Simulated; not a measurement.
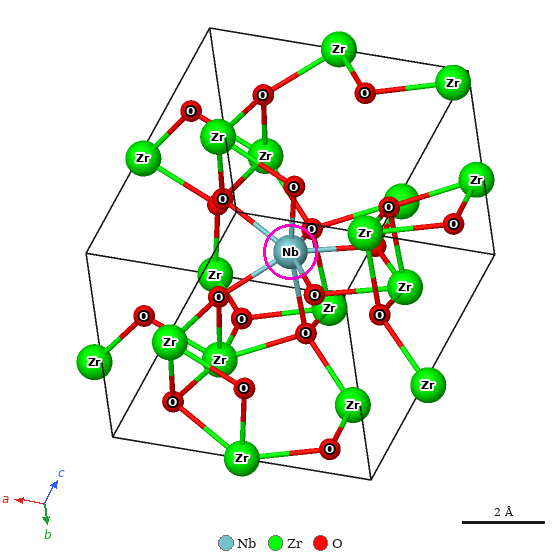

This ball-and-stick model is shown from a general direction. The frame is the supercell; atoms at its boundary are shown with their periodic copies. The host is ZrO2, in a cell of 24 sites, and the cell carries a charge of +1. A ring marks the defect's site.

Question: Where does the cell differ from the host, and how?

Answer: Niobium on a zirconium site (a substitutional impurity). It is bonded to seven O at about 1.9 to 2.3 Å. Not all metal-metal contacts are counted.

The atoms were relaxed in the host's cell with DFT PBE, scalar-relativistic, plane waves, PAW.

Run time: the PBE relaxation behind this (24 atoms in its input) took 32 s of wall time on 8 threads of Arm Neoverse V1, with a peak memory of 0.99 GiB. The machine was shared with other jobs. The program was a development build.
